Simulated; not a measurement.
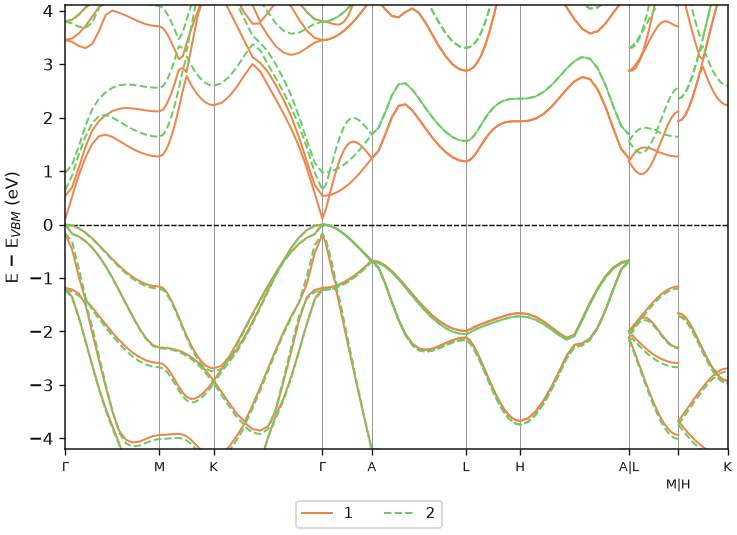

Band structures of GaAs, space group P6_3mc, 4 atoms in the cell, by two methods on the same cell. Each is counted from its own valence-band top.

Which curve is which? The methods: PBEsol, r2SCAN.

1 is PBEsol; 2 is r2SCAN. PBEsol gives a gap of 0.11 eV along the path and r2SCAN gives a gap of 0.65 eV along the path.

Settings. PBEsol: DFT PBEsol, scalar-relativistic, plane waves, PAW, no spin polarisation, 12×12×6 k mesh, 420 eV cutoff, Gaussian smearing of 0.02 eV. r2SCAN: DFT r2SCAN, scalar-relativistic, plane waves, PAW, no spin polarisation, 12×12×6 k mesh, 500 eV cutoff, Gaussian smearing of 0.02 eV.

Of two timed runs behind this, the shorter needed 2.2 min of wall time and the longer 3.5 min, on one thread of Intel Xeon Platinum 8259CL (Skylake/Cascade Lake). Shared hosts; development build.
